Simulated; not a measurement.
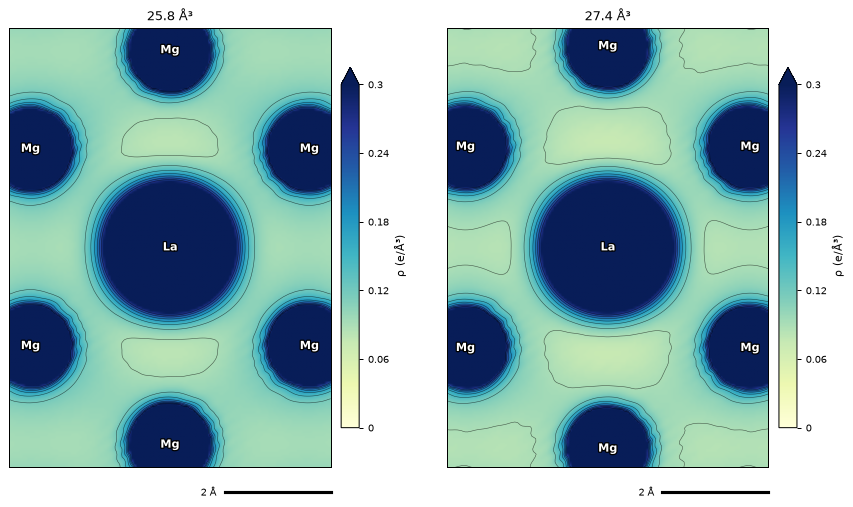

LaMg3. The valence electron density of cells scaled evenly to different volumes (given per atom above each panel), on the (11̄0) plane of each (indices in the axes of the cell below), at one length scale and on one colour scale.

Computed without spin polarisation.

The calculation used an electronic-structure code, DFT, LDA, PAW with the program's default frozen-core files, scalar-relativistic.

The largest cell:

```
La Mg
1.0
     0.00000    3.79580    3.79580
     3.79580    0.00000    3.79580
     3.79580    3.79580    0.00000
La Mg
1 3
Direct
  0.00000 0.00000 0.00000
  0.50000 0.50000 0.50000
  0.25000 0.25000 0.25000
  0.75000 0.75000 0.75000
```

| volume (Å³/atom) | La–Mg contact in the plane (Å) | ρ at its midpoint (e/Å³) | pressure (GPa) | 
| --- | --- | --- | --- |
| 25.77 | 3.223 | 0.125 | −1.7 | 
| 26.29 | 3.245 | ? | ? | 
| 27.35 | 3.287 | 0.115 | −3.6 | 

Q: Estimate the missing row, and compare with the calculation.

A: Over the known rows ln ρ falls by 1.30 per Å of La–Mg distance (the line through the two), which gives 0.121 e/Å³ at 3.245 Å; the calculation gives 0.122 e/Å³. For the pressure, a straight line in volume between the neighbouring rows gives −2.3 GPa; the calculation gives −2.4.

Run times: 3 timed runs behind this (inputs of 4 atoms) took 9.9 to 32 s of wall time each, on one thread of Arm Neoverse V1. Launch command: `dft run input.yaml --threads 1 --pin off --max-ram 4096MiB --backend cpu --events-out ev --progress --plain --runs-dir out`. The hosts were shared with other jobs. The program was a development build.
